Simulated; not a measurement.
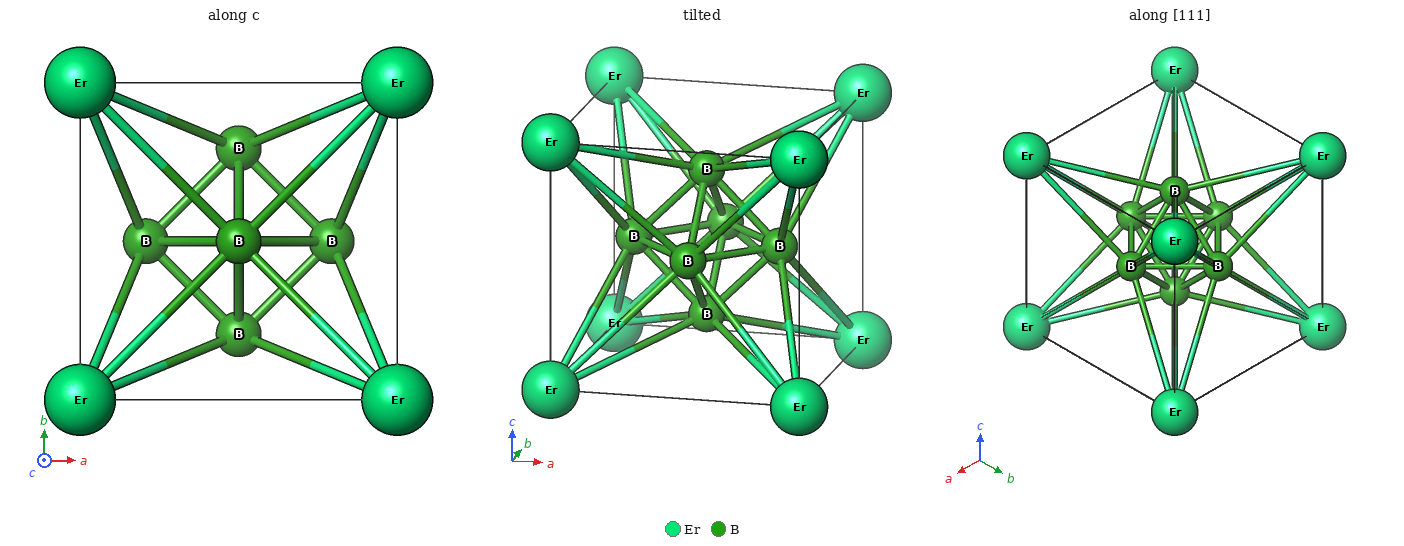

View along the c axis, slightly off an axis and along [111], drawn as a ball-and-stick model. The edges of the conventional unit cell are marked.

The cell is given by a = 4.06 Å, b = 4.06 Å, c = 4.06 Å, α = 90.00°, β = 90.00°, γ = 90.00°.

Q: Read off the composition.

A: ErB6. The cell holds 1 Er, 6 B, counting shared atoms by their share.

Q: State the space group and its number.

A: Pm-3m (No. 221), with Er on 1a and B on 6f.

Q: Which known structure type is this?

A: CaB₆ type.

Q: What kind of network do the bonds form?

A: The bonds build a three-dimensional framework.

Note that this is a structure as deposited in the Crystallography Open Database, scaled to 96.7 % of the listed volume, and that it hasn't been relaxed. It went into a calculation with the program.

At this level of theory the cell isn't at rest (compressed, at 11 GPa and force components up to 2.3 eV/Å), so its distances can differ from those at equilibrium, the more so the softer the solid.

Cost: the run behind this (7 atoms in its input) needed 76 s on one thread (processor not recorded). The program was a development build.
